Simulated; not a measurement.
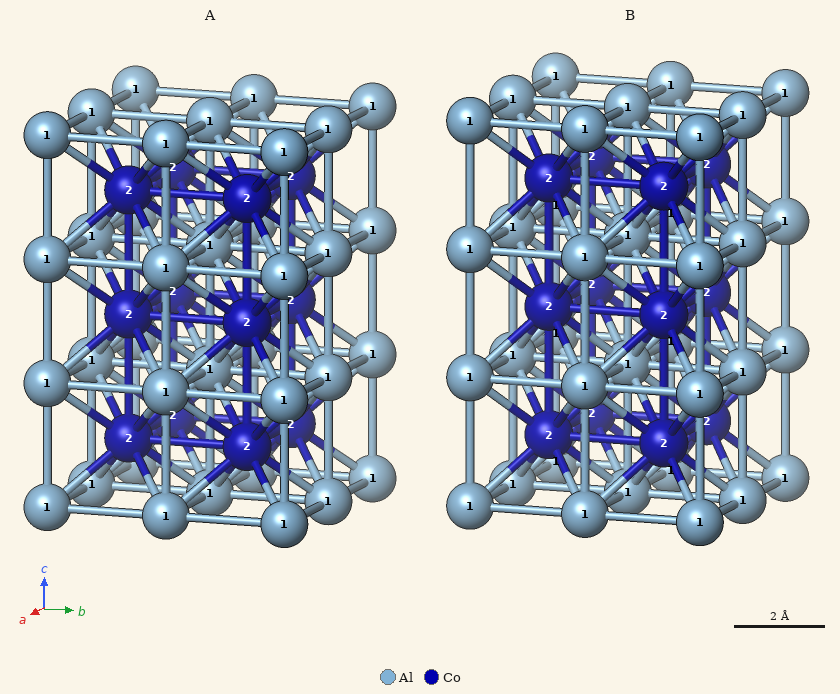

Two geometries of a crystal of AlCo (set up in Pm-3m): one is the relaxed structure, the other was perturbed away from it. Style: ball-and-stick. Shown: the cell of the calculation, repeated 2 × 2 × 3 with one cell outlined, slightly off an axis.

These are results of DFT PBEsol, scalar-relativistic, plane waves, PAW, not measurements. (plane-wave cutoff 420 eV; k-point mesh 18 × 18 × 18; occupations gaussian; smearing width 0.1 eV; no spin polarisation)

Question: Which one is perturbed?

Answer: Structure B is the perturbed one. Biaxial strain in the a–b plane, −3.0 %, is applied. The c axis and the atoms are relaxed. The energy rises by 20.6 meV per atom. The pressure goes from 0.0 to 6.0 GPa. The principal stresses (compression positive) are 0.0 GPa along c and 9.1 GPa across it. Cell: a = b 2.823 → 2.738 Å (−3.0 %), c 2.823 → 2.921 Å (+3.5 %). Volume −2.6 %. No atom moves by more than 0.005 Å relative to the cell. Some distances before and after: Al–Al 2.823 → 2.738 to 2.921 Å, Co–Co 2.823 → 2.738 to 2.921 Å, Al–Co 2.444 → 2.425 Å. The space group (tolerance 0.01 Å) goes from Pm-3m (No. 221) to P4/mmm (No. 123).

Wall-clock times with 2 atoms in the input, where recorded: PBEsol single point, 4.2 s on one thread of Intel Xeon Platinum 8488C (Sapphire Rapids); PBEsol cell relaxation, 51 s on one thread of AMD EPYC 7R43 (Zen 3). The times give a sense of scale, and aren't a controlled comparison. The hosts were shared, and the program was a development build.
